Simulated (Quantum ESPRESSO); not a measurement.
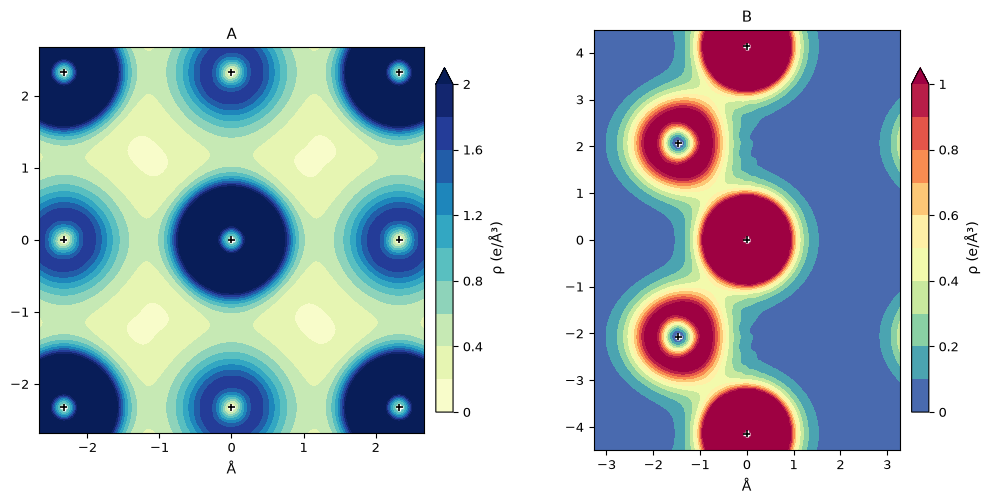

The valence electron density of 2 systems, each on a plane through atoms (crosses mark nuclei in the plane).

Theory: Kohn-Sham DFT of a periodic cell, PBE, spin-orbit coupling, PseudoDojo 0.4 FR PBE standard in Quantum ESPRESSO 7.5.

System 1: HfC, the (001) plane of the conventional cell. Space group Fm-3m.

```cif
data_structure
_symmetry_space_group_name_H-M 'P 1'
_symmetry_Int_Tables_number 1
_cell_length_a 4.6500
_cell_length_b 4.6500
_cell_length_c 4.6500
_cell_angle_alpha 90.000
_cell_angle_beta 90.000
_cell_angle_gamma 90.000
_cell_volume 100.54
loop_
_atom_site_label
_atom_site_type_symbol
_atom_site_fract_x
_atom_site_fract_y
_atom_site_fract_z
_atom_site_occupancy
Hf1 Hf 0.50000 0.00000 0.00000 1
Hf2 Hf 0.00000 0.50000 0.00000 1
Hf3 Hf 0.00000 0.00000 0.50000 1
Hf4 Hf 0.50000 0.50000 0.50000 1
C1 C 0.00000 0.00000 0.00000 1
C2 C 0.50000 0.50000 0.00000 1
C3 C 0.50000 0.00000 0.50000 1
C4 C 0.00000 0.50000 0.50000 1
```

System 2: HgS, the (110) plane of the conventional cell. Space group F-43m; computed pressure about 4 GPa in this cell.

```
Hg S
1.0
     5.85170    0.00000    0.00000
     0.00000    0.00000   -5.85170
     0.00000    5.85170    0.00000
Hg S
4 4
Direct
  0.50000 0.50000 0.00000
  0.00000 0.50000 0.50000
  0.00000 0.00000 0.00000
  0.50000 0.00000 0.50000
  0.75000 0.75000 0.25000
  0.25000 0.75000 0.75000
  0.25000 0.25000 0.25000
  0.75000 0.25000 0.75000
```

Match each panel to its system.

Answer. Panel A is system 1, HfC: the plane holds Hf and C. Hf–C (2.33 Å): the density is about 0.46 e/Å³ at the midpoint. Panel B is system 2, HgS: the plane holds Hg and S. Hg–S (2.53 Å): ρ is about 0.47 e/Å³ halfway.

Of two timed runs behind this (PBE band structure with spin-orbit coupling; inputs of 2 atoms), the shorter took 3 min of wall time and the longer 6.7 min, on one thread of Arm Neoverse V2. The hosts were shared with other jobs, which can slow a run.
